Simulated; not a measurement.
A periodic structure is given below.

```cif
data_structure
_symmetry_space_group_name_H-M 'P 1'
_symmetry_Int_Tables_number 1
_cell_length_a 3.0229
_cell_length_b 3.7496
_cell_length_c 3.7496
_cell_angle_alpha 90.000
_cell_angle_beta 90.000
_cell_angle_gamma 90.000
_cell_volume 42.50
loop_
_atom_site_label
_atom_site_type_symbol
_atom_site_fract_x
_atom_site_fract_y
_atom_site_fract_z
_atom_site_occupancy
Ca1 Ca 0.50000 0.50000 0.00000 1
F1 F 0.00000 0.50000 0.51333 1
F2 F 0.00000 0.00000 0.00000 1
```

Question: Characterise the structure given above.

Answer: The structure is one of CaF2. Space group: Pmm2 (No. 25). Lattice: primitive orthorhombic. Atoms per cell: 3 (1 Ca, 2 F). The polyhedra are CaF8 cubes; they share corners, edges and faces. Ca bonds to eight F in a distorted cubic arrangement at 2.37 to 2.45 Å. The neighbours of F are four Ca in a distorted square planar arrangement at 2.37 to 2.45 Å. The bonds build a three-dimensional framework.

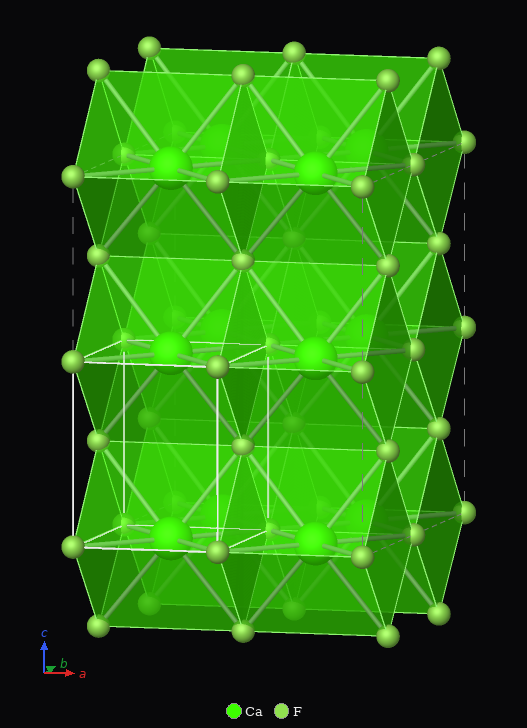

View slightly off an axis, drawn as a polyhedral model. A block of 2×2×2 cells is shown, with one conventional unit cell in solid outline. Some neighbours outside the box are added.

Provenance: a structure listed in the Materials Project. Earlier steps of the study may have refined or changed the cell and positions. The program was used for an electronic-structure calculation on it.

Timing: the PBE single point behind this (3 atoms in its input) took 3.5 s of wall time on one thread (processor not recorded). Launch command: `dft run input.yaml --threads 1 --pin off --max-ram 1331MiB --backend cpu --events-out ev --progress --plain --runs-dir out`. The program was a development build.
